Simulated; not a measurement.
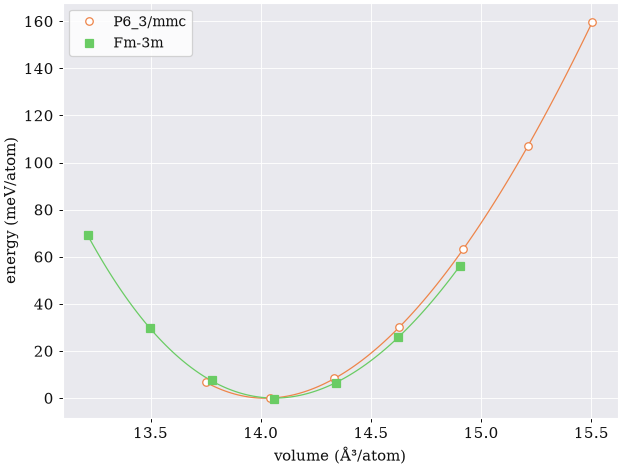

The plot gives the computed energy against volume, with one curve for each structure, for Ir. Each energy curve has its own zero, so the curves don't rank the structures.

Method: plane-wave DFT, no spin polarisation; energies at scaled volumes of the given cell, shape and fractions fixed, counted from the fit's minimum, third-order Birch-Murnaghan fit. Level: PBE0.

```tsv
setting	value
occupations	Fermi–Dirac
smearing width	0.05 eV
potentials	built-in PAW
wave cutoff	420 eV
density cutoff	1680 eV
```

Settings that differ: P6_3/mmc: k mesh 6×6×4; Fm-3m: k mesh 8×8×8.

Tabulate the plotted points.

P6_3/mmc:
```
volume (Å³/atom)  energy (meV/atom)
           13.75                  7
           14.04                  0
           14.33                  8
           14.63                 30
           14.92                 63
           15.21                107
           15.50                160
```

Fm-3m:
```
volume (Å³/atom)  energy (meV/atom)
           13.22              69.06
           13.50              29.60
           13.78               7.72
           14.06              -0.41
           14.34               6.53
           14.62              25.76
           14.90              55.88
```

Keep in mind: coarse k mesh; the atomic fractions, and in a volume scan the shape, are frozen while scaling, which makes layered, chain and framework solids too stiff.

Time and hardware: of two timed runs behind this (PBE0 equation of state), the shorter took 50 s of wall time and the longer 2.3 min, on 2 threads of AMD EPYC 7R13 (Zen 3) or AMD EPYC 9R45 (Zen 5). The hosts were shared with other jobs. The program was a development build.
